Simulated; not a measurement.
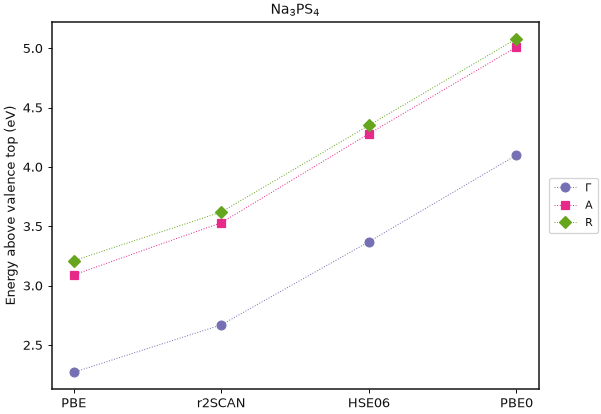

Lowest conduction level at each named k point, counted from the valence-band top at Γ, by several methods on one cell of Na3PS4, space group P-42_1c, 16 atoms in the cell, relaxed with r2SCAN; a = 6.929 Å, c = 7.097 Å (tetragonal axes). All runs are without spin-orbit coupling and carry no moments.

> Does HSE06 shift these levels rigidly from PBE?

The shifts are +1.10 eV at Γ, +1.19 eV at A and +1.14 eV at R, and at points that aren't plotted +1.19 eV (Z), +1.19 eV (X) and +1.14 eV (M): over the named points that both runs hold, a spread of 0.09 eV on a mean of 1.16 eV, so one shift describes them well.

> How do the methods rank at Γ?

From low to high: PBE 2.27, r2SCAN 2.67, HSE06 3.37, PBE0 4.10 eV.

> Do the methods agree on which of these conduction levels is lowest?

Yes: all put it at Γ.

| method | program | Γ (eV) | A (eV) | R (eV) |
| --- | --- | --- | --- | --- |
| PBE | unnamed code | 2.27 | 3.09 | 3.21 |
| r2SCAN | unnamed code | 2.67 | 3.53 | 3.62 |
| HSE06 | unnamed code | 3.37 | 4.28 | 4.35 |
| PBE0 | unnamed code | 4.10 | 5.01 | 5.08 |

Settings. PBE: built-in PAW set, 4×4×4 k mesh, 420 eV cutoff, Fermi-Dirac smearing of 0.02 eV. r2SCAN: built-in PAW set, 4×4×4 k mesh, 500 eV cutoff, fixed occupations. HSE06: built-in PAW set, 2×2×2 k mesh, 420 eV cutoff, fixed occupations. PBE0: built-in PAW set, 2×2×2 k mesh, 420 eV cutoff, fixed occupations.

The cell comes from a database of computed structures, and whether it is the stable form of this composition wasn't checked. r2SCAN, HSE06 and PBE0: the PAW data sets were made with another functional. LDA, GGA and most meta-GGA functionals understate gaps. HSE06 and PBE0: the k mesh is coarse, so the values aren't converged, least of all with exact exchange.

Wall-clock times with 16 atoms in the input: r2SCAN single point, 9.1 s; PBE band structure, 11 s; HSE06 single point, 33 s; PBE0 single point, 52 s. They ran on one NVIDIA H100 GPU, with 2 threads of AMD EPYC 7R13 (Zen 3). Each time covers all that its run computed. The hosts were shared with other jobs. The program was a development build.
